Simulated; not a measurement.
SbTeI

```xyz
12
Lattice="-2.0054 -13.0040 -3.9491 -1.1834 -1.0203 3.9491 -6.0096 7.0121 0.0000" Properties=species:S:1:pos:R:3 pbc="T T T"
Sb   -4.4018  -10.5497    0.5298
Sb   -2.8074   -3.5376    0.5298
Sb   -6.3910   -3.4751   -0.5301
Sb   -4.7966    3.5371   -0.5301
Te   -7.0984   -4.3918   -3.2621
Te   -6.6875    1.6000    0.6870
Te   -2.5109   -8.6125   -0.6873
Te   -2.0999   -2.6206    3.2618
I    -4.5344   -6.0342    1.6521
I    -2.9400    0.9779    1.6522
I    -6.2584   -7.9904   -1.6524
I    -5.8474   -1.9985    2.2966
```

Space group C2/m (the run itself found P-1).

The calculation used an electronic-structure code, DFT, PAW plane waves, r2SCAN.

### Predict the electron localisation function between the atoms.

Sb–Te (2.84 Å): the ELF peaks at about 0.75 between the atoms.

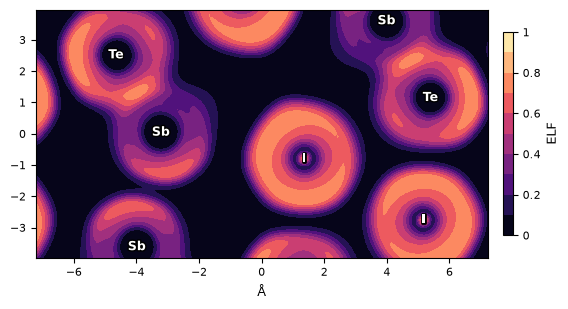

Computed electron localisation function on the (010) plane of the conventional cell. 

Cost: the run behind this (6 atoms in its input) took 51 s of wall time on one thread (processor not recorded). The program was a development build.
